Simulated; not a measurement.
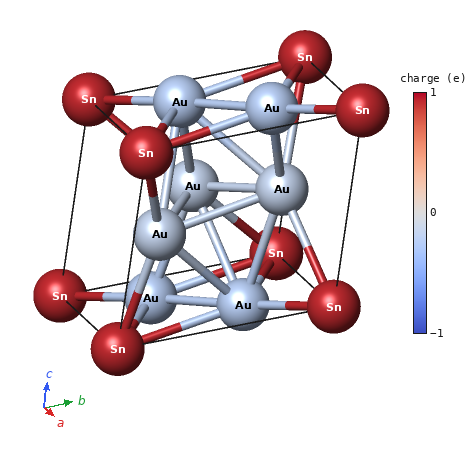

A ball-and-stick rendering, viewed slightly off an axis. One cell (the run's own, in a reduced setting) is framed, with atoms on its boundary repeated. The atoms of this SnAu₅ cell are coloured by their Bader charge.

Setup: DFT, PAW plane waves, r2SCAN; plane-wave cutoff 500 eV, k-points about 0.19 Å⁻¹ apart, Fermi-Dirac smearing of 0.031 eV, no spin polarisation.

What charges do the elements carry?

Answer. Most positive: Sn; most negative: Au. Charges: about Sn +0.9 e; Au -0.2 e.

Provenance: a structure as deposited in the Crystallography Open Database, scaled to 97.1 % of the listed volume; not relaxed. It was the input of a calculation with the program.

At this level of theory the cell isn't at rest (compressed, at 9 GPa), so its distances can differ from those at equilibrium, the more so the softer the solid.

Timing: the run behind this (6 atoms in its input) took 2.3 min of wall time on one thread (processor not recorded). The command was `dft run input.yaml --threads 1 --pin off --max-ram 2560MiB --backend cpu --events-out ev --progress --plain --runs-dir out`. The program was a development build.
